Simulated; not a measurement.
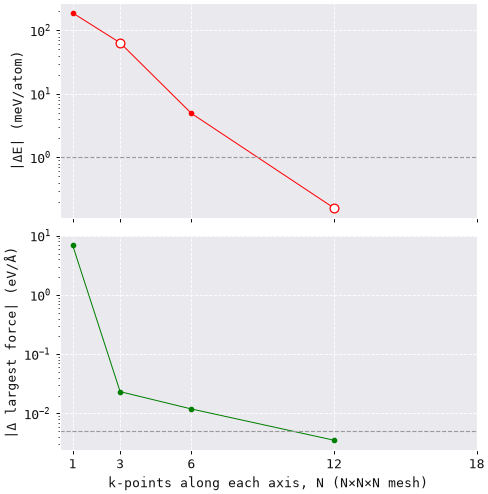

Scan of the k-point mesh.
System: Ti2C (R-3m, 3 atoms in the cell).
Method: DFT PBEsol, scalar-relativistic, plane waves, PAW; cutoff 420 eV, Gaussian smearing of 0.1 eV.
ΔE is the free energy less its value at the densest setting, 18×18×18.
Dashed lines or grey bands mark the tolerance: 1 meV/atom and 0.005 eV/Å.
On logarithmic panels, open markers lie below the reference value and filled ones above.
The atoms sit off their equilibrium sites.

**What is enough for the free energy to 1 meV/atom?**

The free energy is within 1 meV/atom of the densest setting's value from 12×12×12 on. It is off by 190 meV/atom at 1×1×1, 64 meV/atom at 3×3×3 and 4.9 meV/atom at 6×6×6. The system is metallic at this level, and the Fermi surface makes the k-point sum converge slowly and unevenly.

**How does the largest force behave (tolerance 0.005 eV/Å)?**

The largest force is within 0.005 eV/Å of the densest setting's value from 12×12×12 on. It is off by 7 eV/Å at 1×1×1, 0.023 eV/Å at 3×3×3 and 0.012 eV/Å at 6×6×6 (always above it).

Timing: 5 timed runs behind this (PBEsol single point; inputs of 3 atoms) needed 0.68 to 22 s of wall time each (median 1.5 s), on one thread of AMD EPYC 7R43 (Zen 3) or Intel Xeon at 2.7 GHz. The hosts were shared, and the program was a development build.
